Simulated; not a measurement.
Read the following structure.

```
W N
1.0
     4.85401    0.00000    0.00000
     0.00000    2.80246    0.00000
    -1.21350    0.00000   17.45168
W N
12 6
Direct
  0.18397 0.00000 0.73588
  0.14600 0.00000 0.58402
  0.39728 0.50000 0.92247
  0.43269 0.00000 0.39743
  0.18606 0.50000 0.07756
  0.39392 0.00000 0.24234
  0.68397 0.50000 0.73588
  0.64600 0.50000 0.58402
  0.89728 0.00000 0.92247
  0.93269 0.50000 0.39743
  0.68606 0.00000 0.07756
  0.89392 0.50000 0.24234
  0.03999 0.00000 0.15995
  0.36933 0.50000 0.81063
  0.46065 0.00000 0.50927
  0.53999 0.50000 0.15995
  0.86933 0.00000 0.81063
  0.96065 0.50000 0.50927
```

Q: What would you see if this were drawn?

A: Formula: W2N. It takes space group Cm (No. 8) on a base-centred monoclinic lattice. One cell contains 12 W, 6 N, 18 atoms in all. Counting contacts within bonding distance, the coordination numbers are W 8 to 10 (mean 9.3) and N 4 to 6 (mean 4.7). Not all metal-metal contacts are counted.

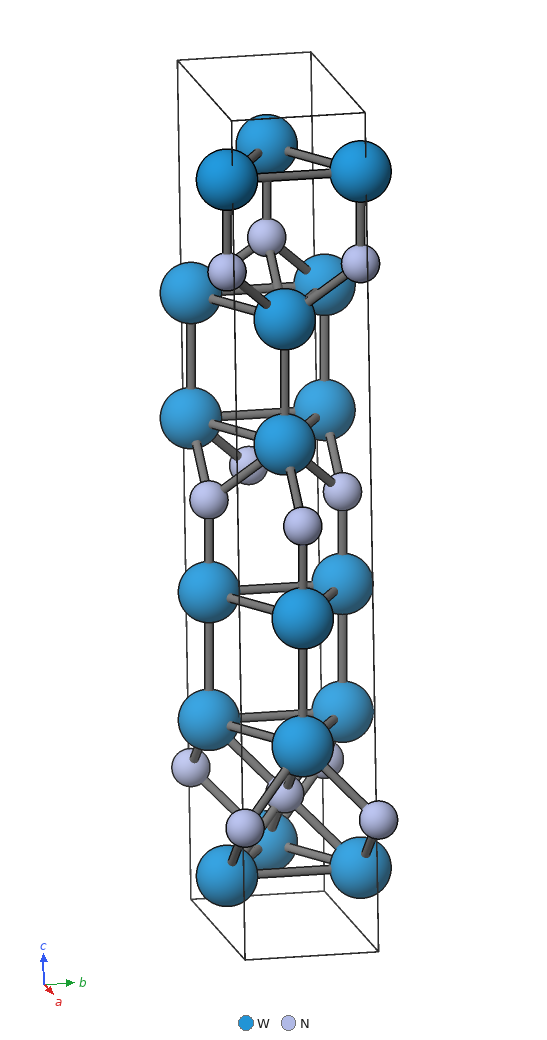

Shown here is a ball-and-stick view of the crystal, taken slightly off an axis. Lines trace the edges of the conventional unit cell.

It derives from a structure listed in the Materials Project. The cell was then strained or its atoms displaced on purpose. The program was used for an electronic-structure calculation on it.

At this level of theory the run's own cell isn't at rest (force components up to 1.2 eV/Å), so its distances can differ from those at equilibrium, the more so the softer the solid.

Time and hardware: the PBEsol single point behind this (9 atoms in its input) took 42 s of wall time on 2 threads of Intel Xeon Platinum 8488C (Sapphire Rapids), with a peak memory of 1.2 GiB. Launch command: `dft run input.yaml --threads 2 --pin off --max-ram 5120MiB --backend cpu --events-out ev --progress --plain --runs-dir out`. The host was shared, so the time is rough. The program was a development build.
